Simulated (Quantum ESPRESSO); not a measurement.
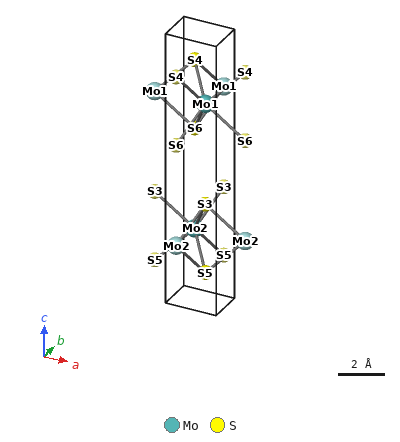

Fig. 1: The structure as given in the input (ball-and-stick view of the cell of the calculation, seen slightly off an axis; neighbours outside the cell are drawn fainter; atoms are numbered from 1 in the order of the input). Near neighbours in the crystal (not all of them lie inside the picture): Mo has 6 S at 2.41 Å; S has 3 Mo at 2.41 Å.

# Run report: MoS2, band-structure run (part 1 of 2)

System: MoS2 (P6₃/mmc, 6 atoms in the cell).
Method: Kohn-Sham DFT of a periodic cell, LDA, GBRV 1.5 LDA, no spin polarisation (Quantum ESPRESSO 7.5).

The structure derives from an entry of the Crystallography Open Database.

### Input
```
&CONTROL
  calculation = 'scf'
  prefix = 'pwscf'
  outdir = './tmp'
  pseudo_dir = './pseudo'
  tprnfor = .true.
  tstress = .true.
  disk_io = 'low'
/
&SYSTEM
  ibrav = 0
  celldm(1) = 8
  nat = 6
  ntyp = 2
  ecutwfc = 45
  ecutrho = 360
  nbnd = 36
  occupations = 'smearing'
  smearing = 'fd'
  degauss = 0.00367493
/
&ELECTRONS
  conv_thr = 1.2d-09
  electron_maxstep = 120
  mixing_beta = 0.5
/
ATOMIC_SPECIES
Mo    95.9500 mo_lda_v1.uspp.F.UPF
S     32.0600 s_lda_v1.4.uspp.F.UPF
CELL_PARAMETERS alat
  0.7485677611174   0.0000000000000   0.0000000000000
 -0.3742838805587   0.6482786975834   0.0000000000000
  0.0000000000000   0.0000000000000   2.9111230949860
ATOMIC_POSITIONS crystal
Mo     0.6666666667    0.3333333333    0.7500000000
Mo     0.3333333333    0.6666666667    0.2500000000
S      0.6666666667    0.3333333333    0.3770000000
S      0.3333333333    0.6666666667    0.8770000000
S      0.6666666667    0.3333333333    0.1230000000
S      0.3333333333    0.6666666667    0.6230000000
K_POINTS automatic
10 10 3 0 0 0
```

### File bands.in
```
&CONTROL
  calculation = 'bands'
  prefix = 'pwscf'
  outdir = './tmp'
  pseudo_dir = './pseudo'
  disk_io = 'low'
  verbosity = 'high'
/
&SYSTEM
  ibrav = 0
  celldm(1) = 8
  nat = 6
  ntyp = 2
  ecutwfc = 45
  ecutrho = 360
  nbnd = 36
  occupations = 'smearing'
  smearing = 'fd'
  degauss = 0.00367493
/
&ELECTRONS
  conv_thr = 1d-08
  electron_maxstep = 120
  mixing_beta = 0.5
  diago_full_acc = .true.
  startingwfc = 'random'
/
ATOMIC_SPECIES
Mo    95.9500 mo_lda_v1.uspp.F.UPF
S     32.0600 s_lda_v1.4.uspp.F.UPF
CELL_PARAMETERS alat
  0.7485677611174   0.0000000000000   0.0000000000000
 -0.3742838805587   0.6482786975834   0.0000000000000
  0.0000000000000   0.0000000000000   2.9111230949860
ATOMIC_POSITIONS crystal
Mo     0.6666666667    0.3333333333    0.7500000000
Mo     0.3333333333    0.6666666667    0.2500000000
S      0.6666666667    0.3333333333    0.3770000000
S      0.3333333333    0.6666666667    0.8770000000
S      0.6666666667    0.3333333333    0.1230000000
S      0.3333333333    0.6666666667    0.6230000000
K_POINTS crystal
60
 0.0000000000  0.0000000000  0.0000000000 1
 0.0555555556  0.0000000000  0.0000000000 1
 0.1111111111  0.0000000000  0.0000000000 1
 0.1666666667  0.0000000000  0.0000000000 1
 0.2222222222  0.0000000000  0.0000000000 1
 0.2777777778  0.0000000000  0.0000000000 1
 0.3333333333  0.0000000000  0.0000000000 1
 0.3888888889  0.0000000000  0.0000000000 1
 0.4444444444  0.0000000000  0.0000000000 1
 0.5000000000  0.0000000000  0.0000000000 1
 0.4666666667  0.0666666667  0.0000000000 1
 0.4333333333  0.1333333333  0.0000000000 1
 0.4000000000  0.2000000000  0.0000000000 1
 0.3666666667  0.2666666667  0.0000000000 1
 0.3333333333  0.3333333333  0.0000000000 1
 0.3030303030  0.3030303030  0.0000000000 1
 0.2727272727  0.2727272727  0.0000000000 1
 0.2424242424  0.2424242424  0.0000000000 1
 0.2121212121  0.2121212121  0.0000000000 1
 0.1818181818  0.1818181818  0.0000000000 1
 0.1515151515  0.1515151515  0.0000000000 1
 0.1212121212  0.1212121212  0.0000000000 1
 0.0909090909  0.0909090909  0.0000000000 1
 0.0606060606  0.0606060606  0.0000000000 1
 0.0303030303  0.0303030303  0.0000000000 1
 0.0000000000  0.0000000000  0.0000000000 1
 0.0000000000  0.0000000000  0.5000000000 1
 0.0500000000  0.0000000000  0.5000000000 1
 0.1000000000  0.0000000000  0.5000000000 1
 0.1500000000  0.0000000000  0.5000000000 1
 0.2000000000  0.0000000000  0.5000000000 1
 0.2500000000  0.0000000000  0.5000000000 1
 0.3000000000  0.0000000000  0.5000000000 1
 0.3500000000  0.0000000000  0.5000000000 1
 0.4000000000  0.0000000000  0.5000000000 1
 0.4500000000  0.0000000000  0.5000000000 1
 0.5000000000  0.0000000000  0.5000000000 1
 0.4666666667  0.0666666667  0.5000000000 1
 0.4333333333  0.1333333333  0.5000000000 1
 0.4000000000  0.2000000000  0.5000000000 1
 0.3666666667  0.2666666667  0.5000000000 1
 0.3333333333  0.3333333333  0.5000000000 1
 0.3076923077  0.3076923077  0.5000000000 1
 0.2820512821  0.2820512821  0.5000000000 1
 0.2564102564  0.2564102564  0.5000000000 1
 0.2307692308  0.2307692308  0.5000000000 1
 0.2051282051  0.2051282051  0.5000000000 1
 0.1794871795  0.1794871795  0.5000000000 1
 0.1538461538  0.1538461538  0.5000000000 1
 0.1282051282  0.1282051282  0.5000000000 1
 0.1025641026  0.1025641026  0.5000000000 1
 0.0769230769  0.0769230769  0.5000000000 1
 0.0512820513  0.0512820513  0.5000000000 1
 0.0256410256  0.0256410256  0.5000000000 1
 0.0000000000  0.0000000000  0.5000000000 1
 0.5000000000  0.0000000000  0.5000000000 1
 0.5000000000  0.0000000000  0.2500000000 1
 0.5000000000  0.0000000000  0.0000000000 1
 0.3333333333  0.3333333333  0.0000000000 1
 0.3333333333  0.3333333333  0.5000000000 1
```

Run on 2 threads of Intel Xeon @ 2.50GHz (Skylake/Cascade Lake), 32 GiB of memory available, shared host.

Launched with:
```bash
OMP_NUM_THREADS=1 mpirun -n 2 pw.x -nk 2 -in pw.in > pw.out
OMP_NUM_THREADS=1 mpirun -n 2 pw.x -nk 2 -in bands.in > bands.out
```

### Output
```
This program is part of the open-source Quantum ESPRESSO suite
     for quantum simulation of materials; please cite
         "P. Giannozzi et al., J. Phys.:Condens. Matter 21 395502 (2009);
         "P. Giannozzi et al., J. Phys.:Condens. Matter 29 465901 (2017);
         "P. Giannozzi et al., J. Chem. Phys. 152 154105 (2020);
          URL
     in publications or presentations arising from this work. More details at

     Message from routine setup:
     using ibrav=0 with symmetry is DISCOURAGED, use correct ibrav instead

     K-points division:     npool     =       2
     Subspace diagonalization in iterative solution of the eigenvalue problem:
     a serial algorithm will be used

     G-vector sticks info
     --------------------
     sticks:   dense  smooth     PW     G-vecs:    dense   smooth      PW
     Sum         889     439    127                83289    29445    4753

     Using Slab Decomposition

     bravais-lattice index     =            0
     lattice parameter (alat)  =       8.0000  a.u.
     unit-cell volume          =     723.3082 (a.u.)^3
     number of atoms/cell      =            6
     number of atomic types    =            2
     number of electrons       =        52.00
     number of Kohn-Sham states=           36
     kinetic-energy cutoff     =      45.0000  Ry
     charge density cutoff     =     360.0000  Ry
     scf convergence threshold =      1.2E-09
     mixing beta               =       0.5000
     number of iterations used =            8  plain     mixing
     Exchange-correlation=  SLA  PZ   NOGX NOGC
                           (   1   1   0   0   0   0   0)

     celldm(1)=   8.000000  celldm(2)=   0.000000  celldm(3)=   0.000000
     celldm(4)=   0.000000  celldm(5)=   0.000000  celldm(6)=   0.000000

     crystal axes: (cart. coord. in units of alat)
               a(1) = (   0.748568   0.000000   0.000000 )
               a(2) = (  -0.374284   0.648279   0.000000 )
               a(3) = (   0.000000   0.000000   2.911123 )

     reciprocal axes: (cart. coord. in units 2 pi/alat)
               b(1) = (  1.335884  0.771273 -0.000000 )
               b(2) = (  0.000000  1.542546  0.000000 )
               b(3) = (  0.000000 -0.000000  0.343510 )

     PseudoPot. # 1 for Mo read from file:
     mo_lda_v1.uspp.F.UPF
     Pseudo is Ultrasoft + core correction, Zval = 14.0
     Generated by new atomic code, or converted to UPF format
     Using radial grid of  889 points,  6 beta functions with:
                l(1) =   0
                l(2) =   0
                l(3) =   1
                l(4) =   1
                l(5) =   2
                l(6) =   2
     Q(r) pseudized with  6 coefficients,  rinner =    1.000   1.000   1.000
                                                       1.000   1.000

     PseudoPot. # 2 for S  read from file:
     s_lda_v1.4.uspp.F.UPF
     Pseudo is Ultrasoft + core correction, Zval =  6.0
     Generated by new atomic code, or converted to UPF format
     Using radial grid of  907 points,  6 beta functions with:
                l(1) =   0
                l(2) =   0
                l(3) =   1
                l(4) =   1
                l(5) =   2
                l(6) =   2
     Q(r) pseudized with  8 coefficients,  rinner =    1.300   1.300   1.300
                                                       1.300   1.300

     atomic species   valence    mass     pseudopotential
     Mo               14.00    95.95000     Mo( 1.00)
     S                 6.00    32.06000     S ( 1.00)

     24 Sym. Ops., with inversion, found (12 have fractional translation)

   Cartesian axes

     site n.     atom                  positions (alat units)
         1        Mo     tau(   1) = (   0.3742839   0.2160929   2.1833423  )
         2        Mo     tau(   2) = (  -0.0000000   0.4321858   0.7277808  )
         3        S      tau(   3) = (   0.3742839   0.2160929   1.0974934  )
         4        S      tau(   4) = (  -0.0000000   0.4321858   2.5530550  )
         5        S      tau(   5) = (   0.3742839   0.2160929   0.3580681  )
         6        S      tau(   6) = (  -0.0000000   0.4321858   1.8136297  )

     number of k points=    28  Fermi-Dirac smearing, width (Ry)=  0.0037
                       cart. coord. in units 2pi/alat
        k(    1) = (   0.0000000   0.0000000   0.0000000), wk =   0.0066667
        k(    2) = (   0.0000000   0.0000000   0.1145033), wk =   0.0133333
        k(    3) = (   0.0000000   0.1542546   0.0000000), wk =   0.0400000
        k(    4) = (   0.0000000   0.1542546   0.1145033), wk =   0.0800000
        k(    5) = (   0.0000000   0.3085093   0.0000000), wk =   0.0400000
        k(    6) = (   0.0000000   0.3085093   0.1145033), wk =   0.0800000
        k(    7) = (   0.0000000   0.4627639   0.0000000), wk =   0.0400000
        k(    8) = (   0.0000000   0.4627639   0.1145033), wk =   0.0800000
        k(    9) = (   0.0000000   0.6170186   0.0000000), wk =   0.0400000
        k(   10) = (   0.0000000   0.6170186   0.1145033), wk =   0.0800000
        k(   11) = (   0.0000000  -0.7712732   0.0000000), wk =   0.0200000
        k(   12) = (   0.0000000  -0.7712732   0.1145033), wk =   0.0400000
        k(   13) = (   0.1335884   0.2313820   0.0000000), wk =   0.0400000
        k(   14) = (   0.1335884   0.2313820   0.1145033), wk =   0.0800000
        k(   15) = (   0.1335884   0.3856366   0.0000000), wk =   0.0800000
        k(   16) = (   0.1335884   0.3856366   0.1145033), wk =   0.1600000
        k(   17) = (   0.1335884   0.5398913   0.0000000), wk =   0.0800000
        k(   18) = (   0.1335884   0.5398913   0.1145033), wk =   0.1600000
        k(   19) = (   0.1335884   0.6941459   0.0000000), wk =   0.0800000
        k(   20) = (   0.1335884   0.6941459   0.1145033), wk =   0.1600000
        k(   21) = (   0.2671769   0.4627639   0.0000000), wk =   0.0400000
        k(   22) = (   0.2671769   0.4627639   0.1145033), wk =   0.0800000
        k(   23) = (   0.2671769   0.6170186   0.0000000), wk =   0.0800000
        k(   24) = (   0.2671769   0.6170186   0.1145033), wk =   0.1600000
        k(   25) = (   0.2671769   0.7712732   0.0000000), wk =   0.0400000
        k(   26) = (   0.2671769   0.7712732   0.1145033), wk =   0.0800000
        k(   27) = (   0.4007653   0.6941459   0.0000000), wk =   0.0400000
        k(   28) = (   0.4007653   0.6941459   0.1145033), wk =   0.0800000

     Dense  grid:    83289 G-vectors     FFT dimensions: (  40,  40, 144)

     Smooth grid:    29445 G-vectors     FFT dimensions: (  25,  25, 100)

     Initial potential from superposition of free atoms

     starting charge      51.9982, renormalised to      52.0000
     Starting wfcs are   42 randomized atomic wfcs

     Self-consistent Calculation

     iteration #  1     ecut=    45.00 Ry     beta= 0.50
     Davidson diagonalization with overlap
     ethr =  1.00E-02,  avg # of iterations =  4.2

     Threshold (ethr) on eigenvalues was too large:
     Diagonalizing with lowered threshold

     Davidson diagonalization with overlap
     ethr =  3.23E-04,  avg # of iterations =  4.2

     total energy              =    -375.73549843 Ry
     estimated scf accuracy    <       0.20799223 Ry

     iteration #  2     ecut=    45.00 Ry     beta= 0.50
     Davidson diagonalization with overlap
     ethr =  4.00E-04,  avg # of iterations =  3.4

     total energy              =    -375.73901229 Ry
     estimated scf accuracy    <       0.20870999 Ry

     iteration #  3     ecut=    45.00 Ry     beta= 0.50
     Davidson diagonalization with overlap
     ethr =  4.00E-04,  avg # of iterations =  1.9

     total energy              =    -375.78130156 Ry
     estimated scf accuracy    <       0.06459259 Ry

     iteration #  4     ecut=    45.00 Ry     beta= 0.50
     Davidson diagonalization with overlap
     ethr =  1.24E-04,  avg # of iterations =  1.0

     total energy              =    -375.78950079 Ry
     estimated scf accuracy    <       0.00126325 Ry

     iteration #  5     ecut=    45.00 Ry     beta= 0.50
     Davidson diagonalization with overlap
     ethr =  2.43E-06,  avg # of iterations =  8.9

     total energy              =    -375.78987111 Ry
     estimated scf accuracy    <       0.00012410 Ry

     iteration #  6     ecut=    45.00 Ry     beta= 0.50
     Davidson diagonalization with overlap
     ethr =  2.39E-07,  avg # of iterations =  3.8

     total energy              =    -375.78991911 Ry
     estimated scf accuracy    <       0.00000523 Ry

     iteration #  7     ecut=    45.00 Ry     beta= 0.50
     Davidson diagonalization with overlap
     ethr =  1.01E-08,  avg # of iterations =  5.5

     total energy              =    -375.78992458 Ry
     estimated scf accuracy    <       0.00000040 Ry

     iteration #  8     ecut=    45.00 Ry     beta= 0.50
     Davidson diagonalization with overlap
     ethr =  7.63E-10,  avg # of iterations =  3.7

     total energy              =    -375.78992475 Ry
     estimated scf accuracy    <       0.00000010 Ry

     iteration #  9     ecut=    45.00 Ry     beta= 0.50
     Davidson diagonalization with overlap
     ethr =  1.92E-10,  avg # of iterations =  2.7

     End of self-consistent calculation

          k = 0.0000 0.0000 0.0000 (  3661 PWs)   bands (ev):

   -50.6367 -50.6367 -24.8449 -24.8448 -24.6127 -24.6127 -24.6127 -24.6127
    -4.1611  -3.8840  -2.9385  -2.4803   3.8472   4.9155   7.2012   7.4691
     7.4691   7.4821   7.4821   8.5706   8.5706   8.6174   8.6174   9.5539
     9.5911  10.7558  12.8354  12.8354  12.8628  12.8628  13.0136  13.0136
    13.1893  13.1893  16.1490  16.3036

          k = 0.0000 0.0000 0.1145 (  3674 PWs)   bands (ev):

   -50.6367 -50.6367 -24.8449 -24.8448 -24.6127 -24.6127 -24.6127 -24.6127
    -4.1059  -3.9717  -2.8078  -2.5831   4.0590   4.5698   7.4723   7.4723
     7.4788   7.4788   7.6936   8.5823   8.5823   8.6056   8.6056   8.6450
    10.2594  10.6400  12.8369  12.8369  12.8481  12.8481  13.0650  13.0650
    13.1504  13.1504  16.1939  16.2707

          k = 0.0000 0.1543 0.0000 (  3707 PWs)   bands (ev):

   -50.6329 -50.6329 -24.8374 -24.8373 -24.6513 -24.6512 -24.6215 -24.6215
    -4.0091  -3.7345  -2.8658  -2.4270   4.0200   5.0827   6.9227   7.1357
     7.1620   7.6217   7.6427   8.0505   8.3342   8.3878   8.7134   9.5700
     9.7518  10.4592  12.6616  12.7002  12.7380  12.8321  12.8901  13.0383
    13.0635  13.1412  16.8382  16.9806

          k = 0.0000 0.1543 0.1145 (  3710 PWs)   bands (ev):
```
